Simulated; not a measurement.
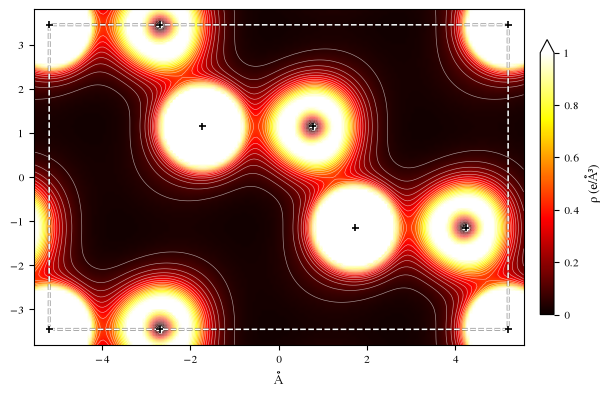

The valence pseudo-density on a plane through atoms (crosses mark nuclei in the plane).

Level of theory: DFT PBEsol, scalar-relativistic, plane waves, PAW.

Candidates:
A. CdS, a = 3.98 Å, b = 3.98 Å, c = 10.40 Å, α = 90.00°, β = 90.00°, γ = 120.00°. Space group R3m; changed on purpose from its base cell (band edges of the strained film's bulk); computed pressure about 2 GPa in this cell.
B. InAs, a = 6.09 Å, b = 6.09 Å, c = 6.09 Å, α = 90.00°, β = 90.00°, γ = 90.00°. Space group F-43m; a cell that goes back to a database of computed crystals (as listed there, or changed since), not necessarily the ambient phase.
C. Ni2Ge, a = 3.97 Å, b = 3.97 Å, c = 5.01 Å, α = 90.00°, β = 90.00°, γ = 120.00°. Space group P6₃/mmc; a cell that goes back to a database of computed crystals (as listed there, or changed since), not necessarily the ambient phase; computed without spin polarisation.

### Which candidate gave the map?

Candidate A: CdS on the (110) plane of the conventional cell, which holds Cd and S. Cd–S (2.49 Å): ρ is about 0.45 e/Å³ halfway.

Wall-clock times: PBEsol single point (2 atoms), 5.2 s on 2 threads; PBEsol cell relaxation (2 runs, 2 to 6 atoms), 45 to 48 s each on 1 to 2 threads. They ran on various Arm Neoverse and Intel Xeon processors. This isn't a like-for-like benchmark. The hosts were shared with other jobs. The program was a development build.
